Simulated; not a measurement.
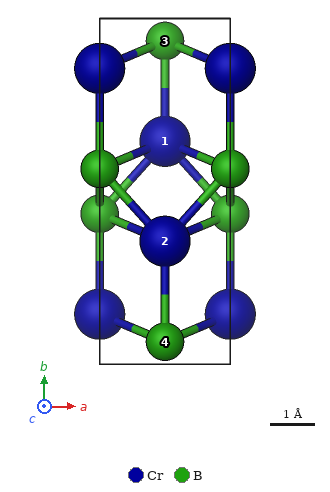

Fig. 1: The structure as given in the input (ball-and-stick view of the cell 2 times as large as that of the calculation, set on its symmetry axes, along the c axis; atoms are numbered from 1 in the order of the input). Near neighbours in the crystal (not all of them lie inside the picture): Cr has 7 B at 2.18 to 2.28 Å; B has 2 B at 1.79 Å and 7 Cr at 2.18 to 2.28 Å.

CrB: single-point calculation

CrB (Cmcm, 4 atoms in the cell), set up with DFT, PBE, plane waves, norm-conserving potentials, spin-orbit coupling.

The structure derives from an entry of the Crystallography Open Database.

Input file
```yaml
crystal:
  lattice:
    - [1.4845, -3.929, 0.0]
    - [1.4845, 3.929, 0.0]
    - [0.0, 0.0, 2.932]
  atoms:
    - { symbol: Cr, position: [0.8555, 0.1445, 0.25], spin: 0.2 }
    - { symbol: Cr, position: [0.1445, 0.8555, 0.75], spin: 0.2 }
    - { symbol: B, position: [0.565, 0.435, 0.25] }
    - { symbol: B, position: [0.435, 0.565, 0.75] }
magnetization:
  spin_polarized: true
  spin_orbit: true
kpoints:
  mp_grid: { grid: [10, 10, 10] }
scf:
  occupations: { method: fermi_dirac, width: 0.1 }
  lower_state_search: "off"
  max_iter: 100
hamiltonian:
  xc: pbe
  pseudopotentials: { kind: nc }
output:
  forces: true
  stress: true
  eigenvalues: false
```

Run as:
```bash
dft run input.yaml --threads 2 --pin off --max-ram 6144MiB --backend cpu --events-out ev --progress --plain --runs-dir out
```

Log
```
Error: 2 input errors — fix all and re-run
  1. inconsistent input (magnetization.spin_orbit, magnetization.noncollinear): true requires noncollinear: true — spin–orbit coupling acts on 2-spinor wavefunctions; set both flags
  2. inconsistent input (magnetization.spin_orbit, hamiltonian.pseudopotentials.kind): true requires a fully-relativistic hamiltonian.pseudopotentials.kind (nc_fr or paw_fr), or kind: all_electron without datasets and paw, which then solves Dirac's equation on LAPW. paw_fr resolves this project's PAW files (source: dft) by j as it reads them
```

Outcome

```tsv
quantity	value
outcome	refused by the program
space group (tolerance 0.01 Å)	Cmcm (63)
hardware	2 threads of Intel Xeon (Sapphire Rapids), 16 GiB of memory available, shared host
```

What went wrong

A setting was made wrong on purpose: spin-orbit coupling on scalar files (`magnetization` and `hamiltonian.pseudopotentials`). The program refused the input: “2 input errors — fix all and re-run 1. inconsistent input (magnetization.spin_orbit, magnetization.noncollinear): true requires noncollinear: true — spin–orbit coupling acts on 2-spinor wavefunctions; set both flags 2 …”

The run behind this (4 atoms in its input) lasted 0.03 s of wall time on 2 threads of Intel Xeon Platinum 8488C (Sapphire Rapids). The machine was shared, and the program was a development build.
